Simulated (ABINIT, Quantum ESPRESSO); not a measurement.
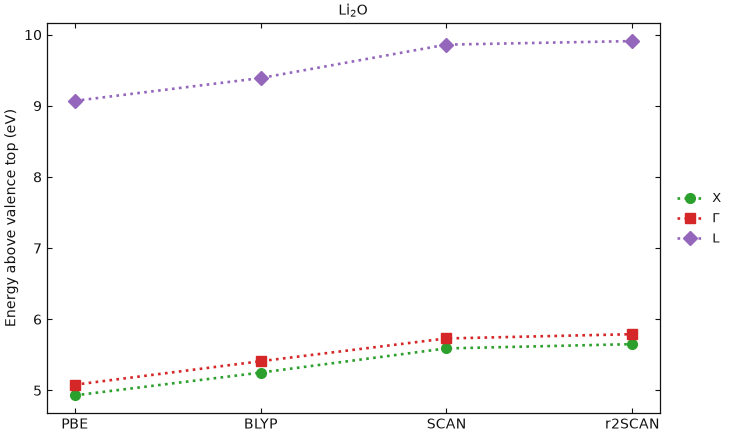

Lowest conduction level at each named k point, counted from the valence-band top at Γ, by several methods on one cell of antifluorite-type Li₂O, space group Fm-3m (No. 225), 3 atoms in the primitive cell; cubic a = 4.654 Å. All runs are without spin-orbit coupling and carry no moments.

| method | program | X (eV) | Γ (eV) | L (eV) |
| --- | --- | --- | --- | --- |
| PBE | ABINIT | 4.93 | 5.08 | 9.07 |
| BLYP | ABINIT | 5.25 | 5.41 | 9.39 |
| SCAN | Quantum ESPRESSO | 5.59 | 5.73 | 9.86 |
| r2SCAN | ABINIT | 5.65 | 5.79 | 9.91 |

> What does PBE0 give? It was run as: PBE0, PseudoDojo NC SR PBE v0.4.1 standard, 6×6×6 k mesh, 952 eV cutoff, fixed occupations (ABINIT 10.8.3 (patched build)).

Exact exchange opens the gap over the semilocal values shown, the highest of which is 5.65 eV (r2SCAN) at X. PBE0 gives 7.25 eV at X, 7.46 eV at Γ and 11.70 eV at L, which is +2.32 eV from PBE at X.

> Does PBE0 shift these levels rigidly from PBE?

The shifts are +2.32 eV at X, +2.38 eV at Γ and +2.63 eV at L: a spread of 0.31 eV on a mean of 2.44 eV, so one shift describes them only roughly.

> How do the methods rank at X?

From low to high: PBE 4.93, BLYP 5.25, SCAN 5.59, r2SCAN 5.65, PBE0 7.25 eV. Too close to rank are SCAN against r2SCAN (different programs, potentials and cutoffs).

Settings. PBE: JTH PAW PBE v2.0, 10×10×10 k mesh, 626 eV cutoff, Fermi-Dirac smearing of 0.05 eV (ABINIT 10.8.3 (patched build)). BLYP: JTH PAW PBE v2.0, 10×10×10 k mesh, 626 eV cutoff, Fermi-Dirac smearing of 0.05 eV (ABINIT). SCAN: SG15 PBE 1.2, 10×10×10 k mesh, 952 eV cutoff, Fermi-Dirac smearing of 0.05 eV (Quantum ESPRESSO 7.5). r2SCAN: JTH PAW PBE v2.0, 10×10×10 k mesh, 762 eV cutoff, Fermi-Dirac smearing of 0.05 eV (ABINIT).

These are five of the 25 methods that were run on this cell. The runs come from different programs and meshes, which adds differences of its own. The cell comes from a database of computed structures, and whether it is the stable form of this composition wasn't checked. LDA, GGA and most meta-GGA functionals understate gaps. BLYP and r2SCAN: the PAW data sets were made with another functional. SCAN and PBE0: the potentials were made for another functional.

Wall-clock times with 3 atoms in the input: SCAN band structure in Quantum ESPRESSO, 93 s on one thread, on Arm Neoverse V1 or Arm Neoverse V2. Time covers all that its run computed. The hosts were shared with other jobs.
